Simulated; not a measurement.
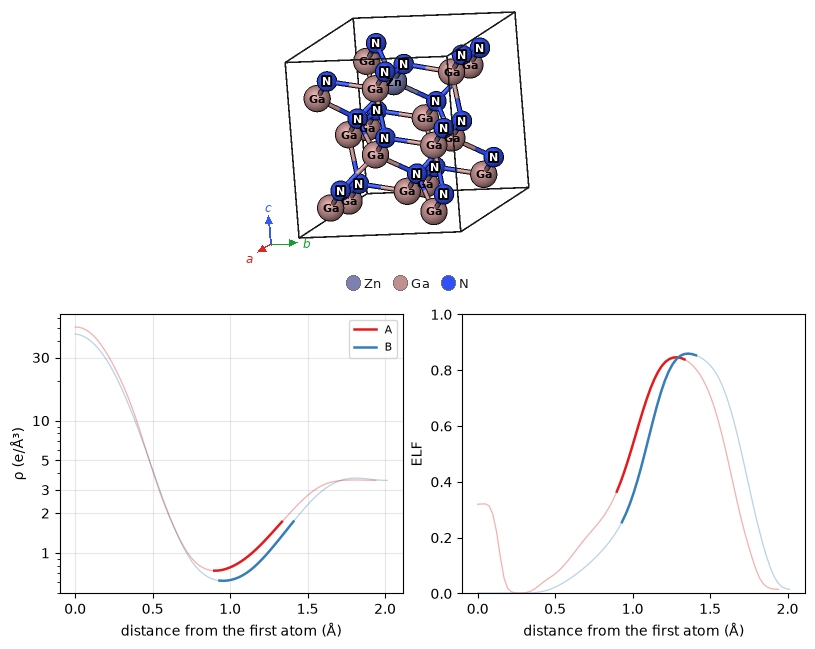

ZnGa$_{17}$N$_{18}$ (cell with a defect). Valence pseudo-density and ELF along straight lines between neighbouring atoms. Thin, pale parts lie inside the atomic spheres. The structure is drawn too.

Spin-polarised.

Level of theory: DFT PBE, scalar-relativistic, plane waves, PAW.

In a PAW calculation such maps are meaningful between the atoms, not at the nuclei.

```
Zn Ga N
1.0
     4.82754    2.78718    5.24311
    -4.82754    2.78718    5.24311
     0.00000   -5.57436    5.24311
Zn Ga N
1 17 18
Direct
  0.38995 0.38995 0.72328
  0.38855 0.72111 0.38984
  0.72111 0.05650 0.72189
  0.38855 0.05650 0.05444
  0.72111 0.38855 0.38984
  0.05650 0.72111 0.72189
  0.72175 0.72175 0.05508
  0.05505 0.05505 0.38838
  0.05650 0.38855 0.05444
  0.44508 0.77668 0.77841
  0.44464 0.11086 0.44420
  0.77668 0.44508 0.77841
  0.44508 0.44508 0.11001
  0.77720 0.77720 0.44434
  0.11086 0.11086 0.77798
  0.77720 0.11101 0.11053
  0.11086 0.44464 0.44420
  0.11101 0.77720 0.11053
  0.51792 0.51792 0.85125
  0.51383 0.84685 0.51433
  0.84685 0.18100 0.84716
  0.51383 0.18100 0.18018
  0.84685 0.51383 0.51433
  0.18100 0.84685 0.84716
  0.84749 0.84749 0.18082
  0.18039 0.18039 0.51373
  0.18100 0.51383 0.18018
  0.23129 0.57428 0.56462
  0.23641 0.90284 0.23617
  0.57428 0.23129 0.56462
  0.23129 0.23129 0.90761
  0.56999 0.56999 0.23761
  0.90284 0.90284 0.56974
  0.56999 0.90427 0.90332
  0.90284 0.23641 0.23617
  0.90427 0.56999 0.90332
```

> Which curve belongs to which contact (Ga–N and Zn–N)? The first atom named is at distance zero.

Curve A: Ga–N (1.94 Å): ρ at the midpoint is about 0.76 e/Å³; the ELF peaks at about 0.85 in the valence shell of N, 0.7 Å from its nucleus, and is about 0.50 at the midpoint. Curve B: Zn–N (2.01 Å): ρ at the midpoint is about 0.63 e/Å³; the ELF peaks at about 0.85 in the valence shell of N, 0.7 Å from its nucleus, and is about 0.35 at the midpoint.

Run time: the PBE relaxation behind this (36 atoms in its input) took 61 s (wall time) on 8 threads of Arm Neoverse V2, with a peak memory of 1.9 GiB. Command: `dft run input.yaml --threads 8 --pin off --max-ram 16384MiB --backend cpu --events-out ev --progress --plain --runs-dir out`. The host was shared with other jobs. The program was a development build.
